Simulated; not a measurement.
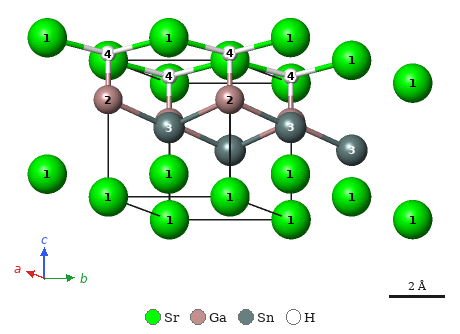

Crystalline SrGaSnH (built on the database structure type), before the relaxation. A ball-and-stick model of the cell of the calculation, repeated 2 × 2 × 1 with one cell outlined, seen from a free direction.

The calculation used DFT, r2SCAN, plane waves, PAW.

Input
```yaml
crystal:
  lattice:
    - [4.4889973524, 0.0, 0.0]
    - [-2.2444986762, 3.8875857447, 0.0]
    - [0.0, 0.0, 5.1604079665]
  atoms:
    - { symbol: Sr, position: [0.0, 0.0, 0.9990432792] }
    - { symbol: Ga, position: [0.6666666667, 0.3333333333, 0.6002939178] }
    - { symbol: Sn, position: [0.3333333333, 0.6666666667, 0.451564997] }
    - { symbol: H, position: [0.6666666667, 0.3333333333, 0.938399806] }
kpoints:
  mp_grid: { grid: [6, 6, 4] }
hamiltonian:
  xc: r2scan
scf:
  occupations: { method: fermi_dirac, width: 0.02 }
relax:
  f_tol: 0.005
  cell: {}
```

Command:
```bash
dft run input.yaml --threads 2 --pin off --max-ram 2211MiB --backend cpu --events-out ev --progress --plain --runs-dir out
```

Question: Predict the outcome.

Answer: H4 moves most relative to the cell: 0.031 Å along −c. Largest moves by element: H 0.031 Å, Sn 0.018 Å, Sr 0.016 Å, Ga 0.003 Å. Cell: a = b 4.489 → 4.449 Å (−0.9 %), c 5.160 → 5.150 Å (−0.2 %). Volume −2.0 %. Among the contacts that change: Ga2–H4 1.745 → 1.714 Å, Ga2–Sn3 2.703 → 2.674 Å, Sr1–H4 2.611 → 2.594 Å. The space group stays P3m1 (No. 156). After 5 accepted moves (7 points after the start) the energy has fallen by 2.8 meV per atom. The largest force component goes from 0.19 to 0.0044 eV/Å. Pressure: −1.16 GPa at the start and 0.01 GPa at the end. The line search rejected the trial step at point 2 of the run, counted from 0. The SCF was repeated once at an unchanged geometry on a basis and grid sized afresh for the cell, which shifted the energy by 0.1 meV per atom at most. The run took 49 s on 2 threads of Arm Neoverse V1, on a shared host, peak memory 0.58 GiB.

After the run, drawn alike:

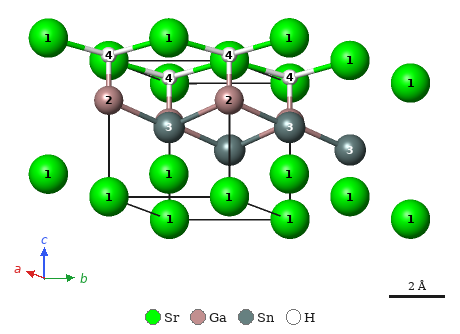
